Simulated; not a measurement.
Read the following structure.

```xyz
2
Lattice="2.6217 0.0000 0.0000 0.0000 2.6217 0.0000 0.0000 0.0000 4.0300" Properties=species:S:1:pos:R:3 pbc="T T T"
Mo    0.0000    0.0000    0.0000
Mo    1.3108    1.3108    2.0150
```

> What does this file describe?

The element is molybdenum. Space group: I4/mmm (No. 139). Lattice: body-centred tetragonal. The cell holds two atoms. The Mo atoms are each bonded to twelve Mo in a cuboctahedral arrangement at 2.62 to 2.74 Å. The bonds build a three-dimensional framework.

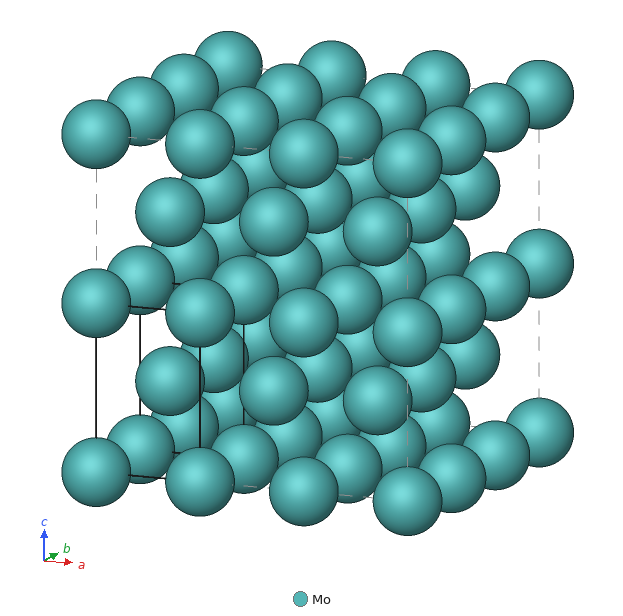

Spheres-only model, viewed slightly off an axis. The picture spans 3×3×2 cells, one conventional unit cell being drawn with solid lines.

Its origin is a structure as deposited in the Crystallography Open Database. The cell was then strained or its atoms displaced on purpose. It was the input of a calculation with the program.

At this level of theory the cell isn't at rest (compressed, at 47 GPa), so its distances can differ from those at equilibrium, the more so the softer the solid.

Timing: the PBE single point behind this took 2.3 s of wall time on one thread (processor not recorded). The command was `dft run input.yaml --threads 1 --pin off --max-ram 1228MiB --backend cpu --events-out ev --progress --plain --runs-dir out`. The program was a development build.
